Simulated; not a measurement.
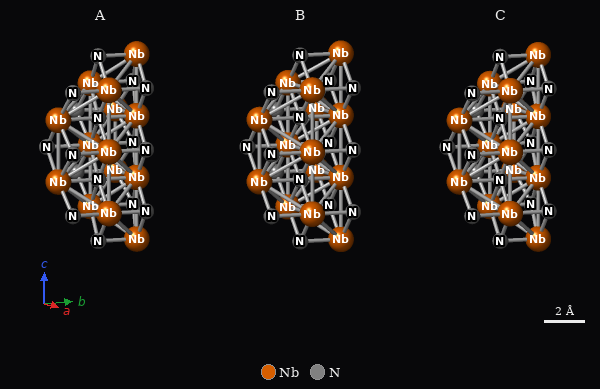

3 geometries from one relaxation of a wire of composition NbN, in shuffled order. A ball-and-stick model of the atoms within 5.8 Å of the atom that moves most (axes of the 3 repeat of the cell, with the vacuum cut short), seen slightly off an axis.

Case: wire along [1 1 0], 24 atoms a period.

These are results of DFT PBE, scalar-relativistic, plane waves, PAW, not measurements. Set-up: plane-wave cutoff 420 eV; k-point mesh 1 × 1 × 17; occupations gaussian; smearing width 0.05 eV; no spin polarisation; cell relaxed at fixed a, b, alpha, beta, gamma; force threshold 0.02 eV/Å; at most 45 steps.

Question: Order the frames from highest to lowest energy.

Answer: B, C, A. They are steps 0, 2, 16, at +5.896 eV per cell of the calculation, +0.363 eV per cell of the calculation relative to the last. The largest moves relative to the centre of the atoms, 0.38 Å, are those of N atoms. By element the largest moves are N 0.38 Å, Nb 0.37 Å. Along the periodic axis the drawn cell goes c 9.380 → 9.322 Å (−0.6 %). Near-neighbour distances that change, for instance: Nb–Nb 3.127 → 2.858 Å, Nb–Nb 3.127 → 2.918 Å, Nb–Nb 3.127 → 3.334 Å, N–Nb 2.211 → 2.036 Å. Bond angles that change, for instance: Nb–N–Nb 180.0° → 158.3°, Nb–N–Nb 90.0° → 77.2°, Nb–N–Nb 90.0° → 81.2°. The energy falls by 5.896 eV per cell of the calculation in 15 accepted moves (16 points after the start). Largest force component: 3.8 eV/Å at the start, 0.0049 eV/Å at the end. The SCF was repeated once at an unchanged geometry on a basis and grid sized afresh for the cell, which shifted the energy by 4.3 meV per cell of the calculation at most. The run took 4.6 min on 4 threads of Intel(R) Xeon(R) 6975P-C (Granite Rapids) (shared host), peak memory 3 GiB.
